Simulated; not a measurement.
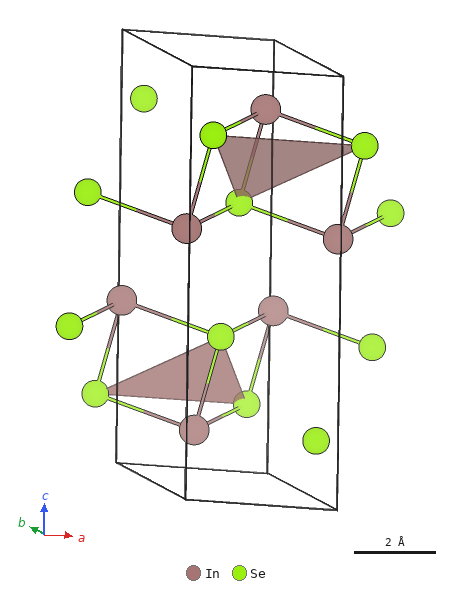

The image is a polyhedral drawing of a crystal, viewed slightly off an axis. The edges of the conventional unit cell are marked. Some neighbours outside the box are added.

InSe, space group P-1 (No. 2), a = 4.11 Å, b = 4.56 Å, c = 11.13 Å, α = 92.17°, β = 98.50°, γ = 90.00°.

Electronic-structure method: unnamed code, DFT PBEsol, scalar-relativistic, plane waves, PAW. Parameters: a cutoff energy of 420 eV, k-points about 0.23 Å⁻¹ apart, Gaussian smearing of 0.05 eV, no spin polarisation.

**Is it conducting or gapped at this level?**

No gap: in this calculation bands cross the Fermi level.

**What is the pressure at this volume?**

The computed pressure is 0.1 GPa, close to zero. The stress isn't hydrostatic: its largest component is 2.2 GPa in size.

The structure comes from a structure as deposited in the Crystallography Open Database. The cell was then strained or its atoms displaced on purpose. A calculation with the program used it as input.

At this level of theory the run's own cell isn't at rest (forces up to 0.8 eV/Å), so its distances can differ from those at equilibrium, the more so the softer the solid.

Cost: a run of the PBEsol single point behind this (8 atoms in its input) took 28 s (wall time) on 2 threads of Arm Neoverse V1, with a peak memory of 0.9 GiB. Launch command: `dft run input.yaml --threads 2 --pin off --max-ram 5120MiB --backend cpu --events-out ev --progress --plain --runs-dir out`. The host was shared, and the program was a development build.
